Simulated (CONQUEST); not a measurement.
**Energy of Al along an even scaling of the cell**

System: Al (Fm-3m, 2 atoms in the cell).
Method: Kohn-Sham DFT of a periodic cell, LDA, PseudoDojo NC LDA, no spin polarisation (CONQUEST 1.3).

The 7 runs differ only in the geometry, by an even scaling of the cell at fixed fractional positions. The structure derives from an entry of the Crystallography Open Database.

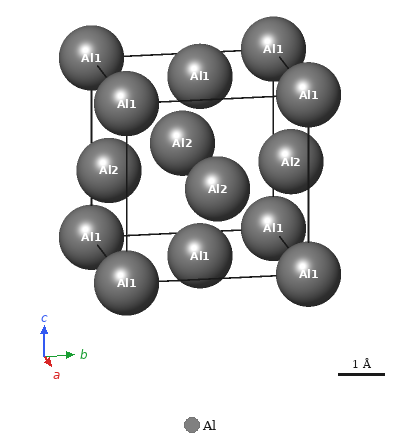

Figure 1. The structure of run 4 (spheres-only view of the cell 2 times as large as that of the calculation, set on its symmetry axes, seen slightly off an axis; atoms are numbered from 1 in the order of the input).

### Input of run 4
```
IO.Title Al
IO.Coordinates coords.dat
IO.FractionalAtomicCoords T
IO.Iprint 2
IO.Iprint_init 1
General.NumberOfSpecies 1
General.PseudopotentialType hamann
AtomMove.TypeOfRun static
AtomMove.FullStress T
Grid.PointsAlongX 32
Grid.PointsAlongY 32
Grid.PointsAlongZ 40
DM.SolutionMethod diagon
Diag.MPMesh T
Diag.GammaCentred T
Diag.MPMeshX 9
Diag.MPMeshY 9
Diag.MPMeshZ 7
Diag.kT 0.00183747
minE.SCTolerance 1e-6
SC.MaxIters 100
IO.AtomChargeOutput T
%block ChemicalSpeciesLabel
1 26.980 Al
%endblock
```

Command:
```bash
Conquest
```

Lattice vectors (Å) and fractional positions of run 4:
```
   2.863507    0.000000    0.000000
   0.000000    2.863507    0.000000
   0.000000    0.000000    4.049610
Al  0.000000  0.000000  0.000000
Al  0.500000  0.500000  0.500000
```

Run 3 has the same physical settings and fractional positions; its lattice vectors (Å) are:
```
   2.844288    0.000000    0.000000
   0.000000    2.844288    0.000000
   0.000000    0.000000    4.022431
```

### Results, with one run withheld

| run | volume per atom (Å³) | free energy per atom, from the lowest run given (meV) | pressure (GPa) |
| --- | --- | --- | --- |
| 1 | 15.607 | 2.32 | 2.12 |
| 2 | 15.939 | 0.00 | 0.22 |
| 3 | 16.271 | ? | ? |
| 4 | 16.603 | 6.17 | −2.92 |
| 5 | 16.935 | 13.37 | −4.03 |
| 6 | 17.267 | 23.03 | −5.25 |
| 7 | 17.599 | 34.90 | −6.10 |

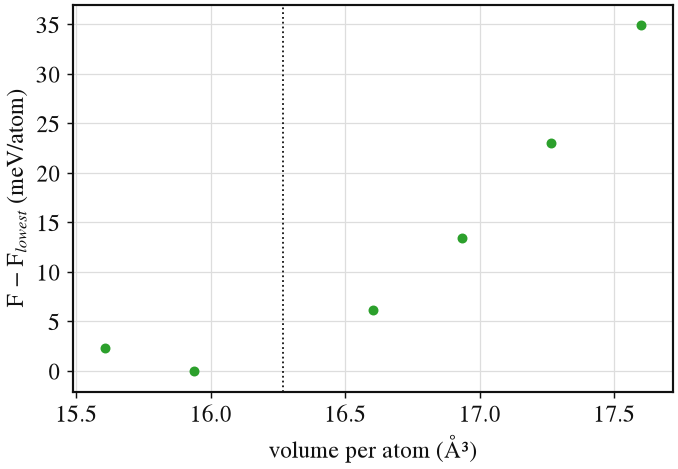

Figure 2. Free energy per atom of the runs given; the dotted line marks run 3.

Fit the runs given and predict run 3.

A cubic polynomial in V^(−2/3) (the Birch–Murnaghan form), fitted to the 6 runs given, misses them by at most 0.10 meV per atom. With x = V^(−2/3) − 0.15347 Å⁻², it reads F = 6.6206 − 3065.5 x + 3.4941e+05 x² + 2.0312e+06 x³ (meV per atom). At run 3 it gives 1.49 meV per atom, and the run itself gives 1.55. The slope of the fit gives a pressure −dF/dV of −1.48 GPa there, and the run prints −1.58 GPa. The two needn't agree exactly: the fit is approximate, and the printed stress carries an error of its own. The fit has its minimum at 15.968 Å³ per atom, where V d²F/dV² gives 83.2 GPa: the bulk modulus at this level, since symmetry fixes the shape and the positions.

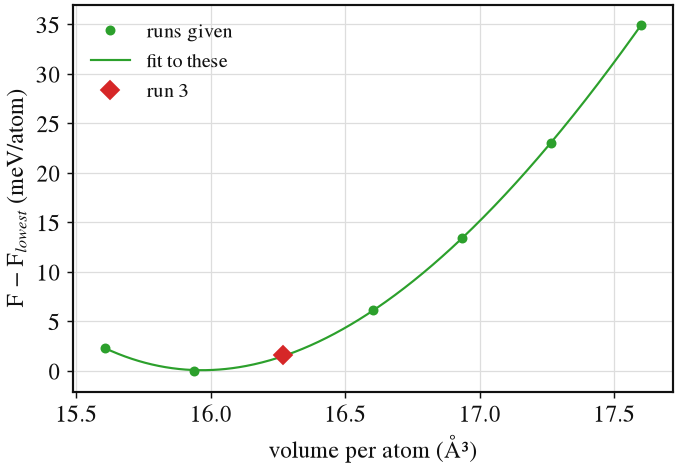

Figure 3. The fit and the withheld run.

### Some lines of the output (run 3)
```
[...]
      Using Fermi-Dirac smearing
          Free Energy (E-TS)               :        -4.716871982224627 Ha
          DFT Total Energy                 :        -4.715718902768067 Ha
          Free Energy (E-TS)               :        -4.716136212260118 Ha
          DFT Total Energy                 :        -4.715741668518785 Ha
          Free Energy (E-TS)               :        -4.715909070253836 Ha
          DFT Total Energy                 :        -4.715746711624128 Ha
          Free Energy (E-TS)               :        -4.715908714814134 Ha
          DFT Total Energy                 :        -4.715746484032867 Ha
          Free Energy (E-TS)               :        -4.715909061582291 Ha
          DFT Total Energy                 :        -4.715746828272668 Ha
      | Free Energy as E-TS      =        -4.715909061582291 Ha
      |* DFT total energy        =        -4.715746828272668 Ha
    force: Average pressure:     -1.57588345 GPa
```

Notes: With a small basis of atomic orbitals these values can differ much from converged plane-wave results.

Run times: 7 timed runs behind this (LDA equation of state) took 41 to 49 s of wall time each (median 46 s), on one thread of Intel Xeon Platinum 8488C (Sapphire Rapids). The hosts were shared with other jobs.
